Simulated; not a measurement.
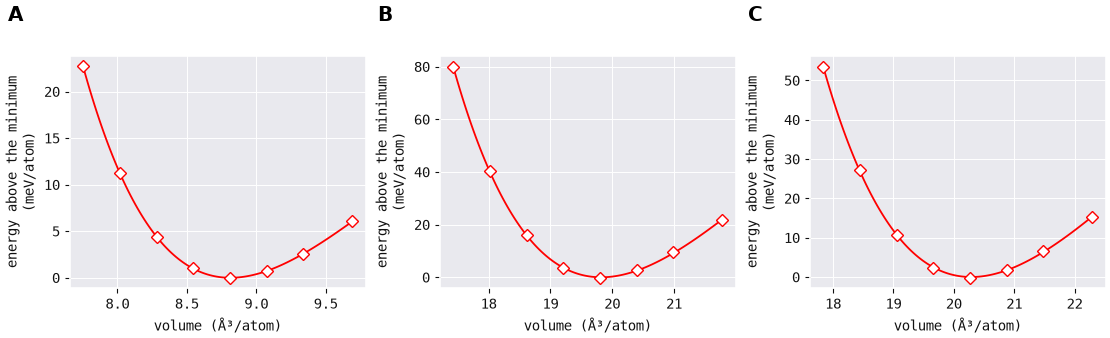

Each panel shows the energy above the minimum against volume for one of these solids: C, R-3m (No. 166); PtSe₂, P-3m1 (No. 164); ZrS₃, P2_1/m (No. 11).

Calculation: third-order Birch-Murnaghan fit to density functional energies at scaled volumes of the given relaxed cell, shape and atoms relaxed at each volume (as far as symmetry leaves them free); energies count from the fitted minimum; plane waves with PAW datasets, Γ-centred k mesh. Level: PBE with D3(BJ), no spin polarisation.

Q: Which panel belongs to which solid?

A: A is C (energy above the minimum from 0.0 meV/atom to 22.7 meV/atom, V0 8.813 Å³/atom, B0 34.2 GPa); B is PtSe₂ (energy above the minimum from −0.2 meV/atom to 79.9 meV/atom, V0 19.82 Å³/atom, B0 54.3 GPa); C is ZrS₃ (energy above the minimum from −0.2 meV/atom to 53.4 meV/atom, V0 20.29 Å³/atom, B0 36.3 GPa).

For C, limits of the calculation: a crossing between the sampled k points may be missed; coarse k mesh; pressure derivative unusual.

For PtSe₂, limits of the calculation: pressure derivative unusual.

For ZrS₃, limits of the calculation: a crossing between the sampled k points may be missed; pressure derivative unusual.

Wall times with 2 to 8 atoms in the input, where recorded: PBE+D3(BJ) fixed-volume relaxation (21 runs), 7 s to 2.7 min each; PBE+D3(BJ) cell relaxation (3 runs), 23 s to 1.7 min each. They ran on 1 to 2 threads of various AMD EPYC, Arm Neoverse and Intel Xeon processors. This isn't a like-for-like benchmark. The hosts were shared, so the times are rough. The program was a development build.
